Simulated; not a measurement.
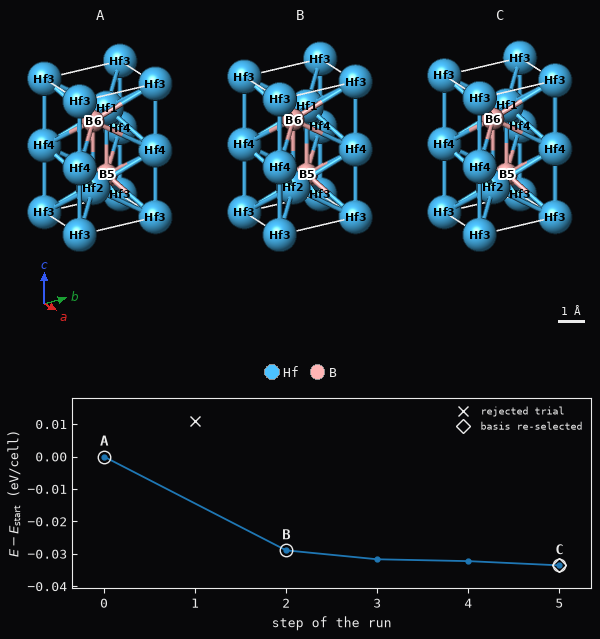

Frames of a relaxation of a crystal of Hf2B (a generated structure, set up in P6_3/mmc), marked on the history of the run. A ball-and-stick model of the cell of the calculation, seen slightly off an axis.

Case: Ga → B, Ti → Hf on all its sites, cell and atoms relaxed.

Computed with DFT PBEsol, scalar-relativistic, plane waves, PAW.

The input:
```yaml
crystal:
  lattice:
    - [4.419336011, 0.0, 0.0]
    - [-2.2096680055, 3.8272572534, 0.0]
    - [0.0, 0.0, 5.3195994528]
  atoms:
    - { symbol: Hf, position: [0.3333333333, 0.6666666667, 0.75] }
    - { symbol: Hf, position: [0.6666666667, 0.3333333333, 0.25] }
    - { symbol: Hf, position: [0.0, 0.0, 0.0] }
    - { symbol: Hf, position: [0.0, 0.0, 0.5] }
    - { symbol: B, position: [0.3333333333, 0.6666666667, 0.25] }
    - { symbol: B, position: [0.6666666667, 0.3333333333, 0.75] }
basis:
  ecutwfc: 420
kpoints:
  mp_grid: { grid: [12, 12, 8] }
hamiltonian:
  xc: pbesol
scf:
  occupations: { method: gaussian, width: 0.1 }
output:
  forces: true
  stress: true
  eigenvalues: true
  write_density: true
  write_potential: true
  elf: true
  volumetric_format: npy
relax:
  adjacent_minimum: "off"
  f_tol: 0.01
  max_steps: 60
  cell: { stress_tol: 0.1 }
```

Command:
```bash
dft run input.yaml --threads 1 --pin off --max-ram 2560MiB --backend cpu --events-out ev --progress --plain --runs-dir out
```

### Describe the path.

The energy falls by 33.5 meV per cell of the calculation in 3 accepted moves (5 points after the start). All forces vanish by symmetry, so only the cell relaxes. Pressure: 3.16 GPa at the start and 0.00 GPa at the end. The line search rejected the trial step at point 1 of the run, counted from 0. The SCF was repeated once at an unchanged geometry on a basis and grid sized afresh for the cell, which shifted the energy by 1.3 meV per cell of the calculation at most. No atom moves by more than 0.005 Å relative to the cell. Cell: a = b 4.419 → 4.413 Å (−0.1 %), c 5.320 → 5.446 Å (+2.4 %). Volume +2.1 %. Near-neighbour distances that change, for instance: Hf3–Hf4 2.660 → 2.723 Å, Hf1–B5 2.660 → 2.723 Å, Hf1–Hf3 2.877 → 2.889 Å, Hf3–B5 2.877 → 2.889 Å. The space group stays P6_3/mmc (No. 194). The run took 70 s on 1 thread of AMD EPYC 9R45 96-Core Processor (Zen 5), with other jobs on the host, peak memory 0.74 GiB. Energy changes below include the shifts from bases selected anew. From step 0 to 2: volume +1.9 %, energy −28.9 meV per cell of the calculation. From step 2 to 5: volume +0.2 %, energy −4.6 meV per cell of the calculation.

| step | E − E(0), meV/atom | pressure, GPa | volume, Å³/atom | note |
| --- | --- | --- | --- | --- |
| 0 | 0.00 | 3.16 | 14.996 |  |
| 1 | 1.84 | -4.47 | 15.785 | rejected |
| 2 | -4.82 | 0.18 | 15.283 |  |
| 3 | -5.28 | -0.19 | 15.323 |  |
| 4 | -5.37 | -0.01 | 15.308 |  |
| 5 | -5.59 | 0.00 | 15.308 | same geometry, new basis |
